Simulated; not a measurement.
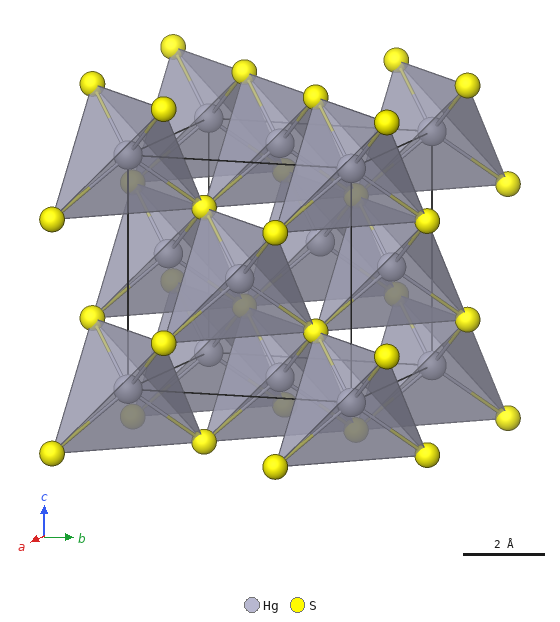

Figure 1. The input geometry (polyhedral view of the cell 4 times as large as that of the calculation, set on its symmetry axes, seen slightly off an axis; polyhedra are completed across the faces of the cell).

## HgS: phonon calculation (part 1 of 2)

HgS (F-43m, 2 atoms in the cell), computed with DFT PBEsol, scalar-relativistic, plane waves, PAW, no spin polarisation.

The structure derives from an entry of the Crystallography Open Database. It belongs to a series of runs on one base structure; here: phonons by finite displacements.

## Input
```yaml
crystal:
  lattice:
    - [0.0, 2.9379056939, 2.9379056939]
    - [2.9379056939, 0.0, 2.9379056939]
    - [2.9379056939, 2.9379056939, 0.0]
  atoms:
    - { symbol: Hg, position: [0.0, 0.0, 0.0] }
    - { symbol: S, position: [0.75, 0.75, 0.75] }
basis:
  ecutwfc: 420
  ecutrho_ratio: 4
kpoints:
  mp_grid: { grid: [10, 10, 10] }
hamiltonian:
  xc: pbesol
scf:
  occupations: { method: gaussian, width: 0.15 }
output: {}
phonons:
  method: fd
  supercell: [2, 2, 2]
  qpath:
    path:
      - [[0.0, 0.0, 0.0], [-0.5, -0.5, 0.0], [-0.375, -0.375, 0.25]]
      - [[-0.375, 0.0, 0.375], [0.0, 0.0, 0.0], [0.0, 0.0, 0.5], [-0.5, -0.25, 0.25], [-0.5, -0.5, 0.0]]
    npoints: 6
  temperatures: { t_min: 0, t_max: 1000, t_step: 100 }
```

Machine: 4 threads of Arm Neoverse V2, 24 GiB of memory available, shared host.

Command:
```bash
dft run input.yaml --threads 4 --pin off --max-ram 7168MiB --backend cpu --events-out ev --progress --plain --runs-dir out
```

## Output
```
Warning: phonons: the dynamical matrix that this run interpolates holds no multipole term above the dipole-dipole one, and a site of this crystal is no centre of inversion, so its interpolated transverse optical and acoustic branches and sound speeds can stay off near Gamma, and the density of states and the thermodynamics with them. What a run solves at a wave vector of phonons.qpoints, Gamma apart, where the deck admits one, is free of this, and under fd what a larger phonons.supercell samples
Engine: dft, aarch64-unknown-linux-gnu
Pseudopotentials: kind: paw
Pseudopotential: Hg, paw, valence charge 20, recommended cutoff 420 eV (normal), Hg.paw
Pseudopotential: S, paw, valence charge 6, recommended cutoff 420 eV (normal), S.paw
Functional definition: PBEsol
  exchange = pbesol_x
  correlation = pbesol_c
Crystal: 16 atoms, lattice volume = 405.727 Å³
Basis set: ecut = 420 eV, 7823 PW (Γ), exchange–correlation on 120×120×120 points (8 copies of the dense FFT grid, shifted against one another)
Bands: 120, of which v1, the nominal top of the filled ones, is band 104 counted from 1 (103 counted from 0)
Symmetry: 192 space group operations
k-points: 10 of 125 (time reversal used)
Non-local potential: Hg, projectors of the file, l = 0: 3, l = 1: 2, l = 2: 2, l = 3: 1
Non-local potential: S, projectors of the file, l = 0: 2, l = 1: 2, l = 2: 2
PAW form: soft (Blöchl's): semilocal exchange-correlation on the pseudo side does not see the compensation charge
PAW frozen core: Hg, regenerated for the run's functional, and the local potential with it (the file was generated under x = pbe(κ = 0.804, μ = 0.2195149727645171), c = pbe(β = 0.06672455060314922))
PAW frozen core: S, regenerated for the run's functional, and the local potential with it (the file was generated under x = pbe(κ = 0.804, μ = 0.2195149727645171), c = pbe(β = 0.06672455060314922))
PAW one-centre angular grid: Hg, 590 points (default); XC on 64 Gauss nodes
PAW one-centre angular grid: S, 110 points (default); XC on 64 Gauss nodes
Initial density: handed on by an earlier stage of this run
Initial wavefunctions: those handed on with the density
Functional: x = pbesol(κ = 0.804, μ = 0.12345679012345678), c = pbesol(β = 0.046)
SCF iter   1: F=—  HF=-116426.218363 eV  |F-HF|=—  |Δ(HF+E_count)|=         —  Δρ=3.21e-8  dr2=3.44e-12  ethr=1.00e-12  ⟨swp⟩=3.0  Hψ=3087  notcnv=0
preconditioner: auto → Resta (q_TF=auto, 2.441 Å⁻¹)  ε∞=6.3  [insulator: Δε(μ)=0.565 eV  Ē_g=9.641 eV  σ=0.150 eV  W_gap=0.84  n_scr=112 (ndim 8)  ℏωp=22.1 eV  f_vac=0.114  D(μ)=0.30/eV (n_scr^D=0)  ε∞_Penn≈6.3]
SCF iter   2: F=-116426.218363 eV  HF=-116426.218363 eV  |F-HF|=0.00e0  |Δ(HF+E_count)|=    0.00e0  Δρ=1.34e-8  dr2=7.11e-13  ethr=1.00e-12  ⟨swp⟩=3.0  Hψ=2882  notcnv=0
SCF 1 converged in 2 iterations: F = -116426.218363 eV  dr2 = 7.11e-13
  greatest PAW one-centre occupation: 1.000 electrons in one spin orbital (limit 2), on the Hg atom at site 14 (counted from 0), in its partial waves of l = 0
Crystal: 2 atoms, lattice volume = 50.716 Å³
Basis set: ecut = 420 eV, 965 PW (Γ), exchange–correlation on 60×60×60 points (8 copies of the dense FFT grid, shifted against one another)
Bands: 17, of which v1, the nominal top of the filled ones, is band 13 counted from 1 (12 counted from 0)
Symmetry: 24 space group operations
k-points: 47 of 1000 (time reversal used)
Initial density: read from a saved state, or passed on in memory by an earlier SCF of this step, an earlier step, the calling program or the single point that the run made first
Initial wavefunctions: pseudopotential atomic-orbital guess
iter 1 solved again at ethr=1.00e-7 eV; its pass at ethr=3.10e-3 eV (dr2=2.60e-5 eV) is discarded
SCF iter   1: F=—  HF=-14553.277297 eV  |F-HF|=—  |Δ(HF+E_count)|=         —  Δρ=3.29e-7  dr2=8.56e-11  ethr=1.00e-7  ⟨swp⟩=3.0  Hψ=6142  notcnv=0
eigensolver tolerance schedule: the retry pair's looser diagonalisation over-reported the residual by 304108.41 of it (diagonalisation noise at an unbounded share of the residual, at the tolerance the schedule requests for it); recorded, not acted on — ethr = c·dr2/N_el stays at c = 1.0e-1
preconditioner: auto → none  [insulator: Δε(μ)=0.565 eV  Ē_g=11.338 eV  σ=0.150 eV  W_gap=0.84  n_scr=14 (ndim 8)  ℏωp=22.1 eV  f_vac=0.114  D(μ)=0.04/eV (n_scr^D=0)  ε∞_Penn≈4.8]
SCF iter   2: F=-14553.277295 eV  HF=-14553.277295 eV  |F-HF|=7.64e-11  |Δ(HF+E_count)|=   1.38e-6  Δρ=3.18e-7  dr2=9.96e-11  ethr=1.00e-12  ⟨swp⟩=5.9  Hψ=3324  notcnv=0
SCF 2 converged in 2 iterations: F = -14553.277295 eV  dr2 = 9.96e-11
  greatest PAW one-centre occupation: 1.000 electrons in one spin orbital (limit 2), on the Hg atom at site 0 (counted from 0), in its partial waves of l = 0
k-points: 171 of 1000 (irreducible under 4 space group operations, time reversal used)
iter 1 solved again at ethr=6.25e-8 eV; its pass at ethr=3.10e-3 eV (dr2=1.62e-5 eV) is discarded
SCF iter   1: F=—  HF=-14553.276981 eV  |F-HF|=—  |Δ(HF+E_count)|=         —  Δρ=8.01e-7  dr2=3.09e-10  ethr=6.25e-8  ⟨swp⟩=3.1  Hψ=21080  notcnv=0  defer=338
eigensolver tolerance schedule: the retry pair's looser diagonalisation over-reported the residual by 52484.00 of it (diagonalisation noise at an unbounded share of the residual, at the tolerance the schedule requests for it); recorded, not acted on — ethr = c·dr2/N_el stays at c = 1.0e-1
preconditioner: auto → none  [insulator: Δε(μ)=0.000 eV  Ē_g=11.337 eV  n_scr=14 (ndim 8)  ℏωp=22.1 eV  f_vac=0.114  ε∞_Penn≈4.8]
SCF iter   2: F=—  HF=-14553.276988 eV  |F-HF|=—  |Δ(HF+E_count)|=   6.37e-6  Δρ=3.31e-7  dr2=6.05e-11  ethr=1.00e-12  ⟨swp⟩=4.0  Hψ=13787  notcnv=0
SCF iter   3: F=-14553.276988 eV  HF=-14553.276988 eV  |F-HF|=3.64e-12  |Δ(HF+E_count)|=  2.18e-11  Δρ=1.82e-7  dr2=7.06e-12  ethr=1.00e-12  ⟨swp⟩=1.2  Hψ=6529  notcnv=0
WARN: a fill by count may have filled part of one level: at k-index 0 the highest filled band, 8.016097 eV, and the lowest empty band, 8.016097 eV, stand 0.000e0 eV apart, within the solve's uncertainty, 1.000e-5 eV. If they are one level, whatever splits it, however little, can move the result. A smearing (`scf.occupations.method` with a `width`) well over the split that the run's distortions make, where the deck can take one, can fill the level evenly. On an open shell (a free atom, a radical) an even fill, a smearing's or one that the run's symmetry operations hold, can lie tenths of an eV above a state that splits the level, and an energy difference taken against it is then off by as much. To look for that state on an open shell, re-run with `crystal.symmetry.detect: false`, without `crystal.symmetry.time_reversal: true` (on a non-collinear deck from a starting moment too), where the deck allows it, and compare the energies; that run can end on one of several states, or fail to converge. If the gap is true, a tighter SCF threshold (`scf.convergence.dr2_threshold`, or `saddle.dr2_threshold`, `phonons.dr2_threshold` by `fd` or `hamiltonian.hubbard.lr.dr2_threshold` where that key governs the SCF) lowers that uncertainty; where it stays it is the eigensolver's: a larger `scf.n_extra_bands` or, on support functions, `scf.eigensolver.kind: davidson` lowers it. See `scf.occupations.method`, Limitations, in the input reference
SCF 3 converged in 3 iterations: F = -14553.276988 eV  dr2 = 7.06e-12
Symmetry: 4 space group operations
k-points: 27 of 125 (time reversal used)
iter 1 solved again at ethr=6.82e-8 eV; its pass at ethr=3.10e-3 eV (dr2=1.42e-4 eV) is discarded
SCF iter   1: F=—  HF=-116426.217816 eV  |F-HF|=—  |Δ(HF+E_count)|=         —  Δρ=6.22e-5  dr2=6.44e-6  ethr=6.82e-8  ⟨swp⟩=2.6  Hψ=11818  notcnv=0  defer=27
preconditioner: auto → Resta (q_TF=auto, 2.441 Å⁻¹)  ε∞=6.3  [insulator: Δε(μ)=0.565 eV  Ē_g=9.642 eV  σ=0.150 eV  W_gap=0.84  n_scr=112 (ndim 8)  ℏωp=22.1 eV  f_vac=0.113  D(μ)=0.30/eV (n_scr^D=0)  ε∞_Penn≈6.3]
SCF iter   2: F=—  HF=-116426.218350 eV  |F-HF|=—  |Δ(HF+E_count)|=   5.34e-4  Δρ=3.15e-5  dr2=1.71e-6  ethr=3.10e-9  ⟨swp⟩=2.0  Hψ=4584  notcnv=0  defer=27
SCF iter   3: F=—  HF=-116426.218350 eV  |F-HF|=—  |Δ(HF+E_count)|=   4.08e-7  Δρ=6.01e-6  dr2=1.81e-7  ethr=8.20e-10  ⟨swp⟩=2.3  Hψ=5271  notcnv=0  defer=27
SCF iter   4: F=—  HF=-116426.218350 eV  |F-HF|=—  |Δ(HF+E_count)|=   3.25e-8  Δρ=1.73e-6  dr2=2.24e-8  ethr=8.71e-11  ⟨swp⟩=2.0  Hψ=3466  notcnv=0  defer=27
SCF iter   5: F=—  HF=-116426.218350 eV  |F-HF|=—  |Δ(HF+E_count)|=   1.66e-9  Δρ=5.25e-7  dr2=1.67e-9  ethr=1.07e-11  ⟨swp⟩=2.5  Hψ=5025  notcnv=0  defer=27
SCF iter   6: F=—  HF=-116426.218350 eV  |F-HF|=—  |Δ(HF+E_count)|=  7.42e-10  Δρ=2.10e-7  dr2=3.60e-10  ethr=1.00e-12  ⟨swp⟩=2.0  Hψ=4925  notcnv=0  defer=27
SCF iter   7: F=—  HF=-116426.218350 eV  |F-HF|=—  |Δ(HF+E_count)|=  1.31e-10  Δρ=6.31e-8  dr2=2.82e-11  ethr=1.00e-12  ⟨swp⟩=1.6  Hψ=3155  notcnv=0  defer=27
SCF iter   8: F=-116426.218350 eV  HF=-116426.218350 eV  |F-HF|=2.91e-11  |Δ(HF+E_count)|=  8.73e-11  Δρ=2.37e-8  dr2=3.25e-12  ethr=1.00e-12  ⟨swp⟩=5.4  Hψ=12797  notcnv=0
SCF 4 converged in 8 iterations: F = -116426.218350 eV  dr2 = 3.25e-12
  greatest PAW one-centre occupation: 1.000 electrons in one spin orbital (limit 2), on the Hg atom at site 8 (counted from 0), in its partial waves of l = 0
iter 1 solved again at ethr=2.00e-9 eV; its pass at ethr=3.10e-3 eV (dr2=4.16e-6 eV) is discarded
SCF iter   1: F=—  HF=-116426.218354 eV  |F-HF|=—  |Δ(HF+E_count)|=         —  Δρ=3.97e-5  dr2=3.78e-6  ethr=2.00e-9  ⟨swp⟩=3.0  Hψ=11906  notcnv=0  defer=27
preconditioner: auto → Resta (q_TF=auto, 2.441 Å⁻¹)  ε∞=6.3  [insulator: Δε(μ)=0.565 eV  Ē_g=9.642 eV  σ=0.150 eV  W_gap=0.84  n_scr=112 (ndim 8)  ℏωp=22.1 eV  f_vac=0.114  D(μ)=0.30/eV (n_scr^D=0)  ε∞_Penn≈6.3]
SCF iter   2: F=—  HF=-116426.218342 eV  |F-HF|=—  |Δ(HF+E_count)|=   1.16e-5  Δρ=2.12e-5  dr2=1.05e-6  ethr=1.82e-9  ⟨swp⟩=1.0  Hψ=3000  notcnv=0  defer=27
SCF iter   3: F=—  HF=-116426.218342 eV  |F-HF|=—  |Δ(HF+E_count)|=   1.69e-7  Δρ=2.42e-6  dr2=2.53e-8  ethr=5.04e-10  ⟨swp⟩=2.0  Hψ=4945  notcnv=0  defer=27
SCF iter   4: F=—  HF=-116426.218342 eV  |F-HF|=—  |Δ(HF+E_count)|=   2.79e-9  Δρ=7.70e-7  dr2=3.48e-9  ethr=1.22e-11  ⟨swp⟩=2.0  Hψ=5547  notcnv=0  defer=27
SCF iter   5: F=—  HF=-116426.218342 eV  |F-HF|=—  |Δ(HF+E_count)|=   1.28e-9  Δρ=2.30e-7  dr2=3.30e-10  ethr=1.67e-12  ⟨swp⟩=2.0  Hψ=4460  notcnv=0  defer=27
SCF iter   6: F=—  HF=-116426.218342 eV  |F-HF|=—  |Δ(HF+E_count)|=  2.18e-10  Δρ=7.31e-8  dr2=3.65e-11  ethr=1.00e-12  ⟨swp⟩=1.0  Hψ=3001  notcnv=0  defer=27
SCF iter   7: F=-116426.218342 eV  HF=-116426.218342 eV  |F-HF|=1.46e-11  |Δ(HF+E_count)|=  1.46e-11  Δρ=2.88e-8  dr2=4.87e-12  ethr=1.00e-12  ⟨swp⟩=5.4  Hψ=13675  notcnv=0
SCF 5 converged in 7 iterations: F = -116426.218342 eV  dr2 = 4.87e-12
SCF converged after 2 iterations
Free energy (F): -116426.218363 eV
Harris-Foulkes:  -116426.218363 eV  (|F-HF|=0.00e0)
Internal energy: -116426.214976 eV  (E = F + TS)
E sigma→0 (E₀):  -116426.216670 eV
Entropy (-TS):   -0.003387 eV (-0.212 meV/atom)
Fermi energy:    8.123007 eV
--- Per-component energies (eV) ---
  E_band       = -4004.757305
  E_kinetic    = 5670.171574
  E_local      = -27589.166914  (includes V_loc(G=0)·N_el)
  E_nonlocal   = 844.002074
  E_hartree    = 11714.107096
  E_xc         = -2511.794515
  E_vxc        = -2781.172368  (∫ρ·V_xc dr)
  E_paw        = -83074.484792  (= ΣΔE_a)
  E_vpaw       = -3576.813140  (= ΣTr[D̂ρ^β])
  E_aug_tail   = 0.007308  (compensation charges beyond the density's cutoff)
  E_ewald      = -21482.181612
  E_core_change = 3.124805  (= ΣΔE_core)
  E_smearing   = -0.003387  (= −TS)
  E_closure    = 0.000000  (closes the sum)
  Σ components = -116426.218363   (vs F -116426.218363, Δ=0.00e0)
```

The PBEsol phonon run behind this needed 56 s on 4 threads of Arm Neoverse V2. The machine was shared, so the time is rough. The program was a development build.
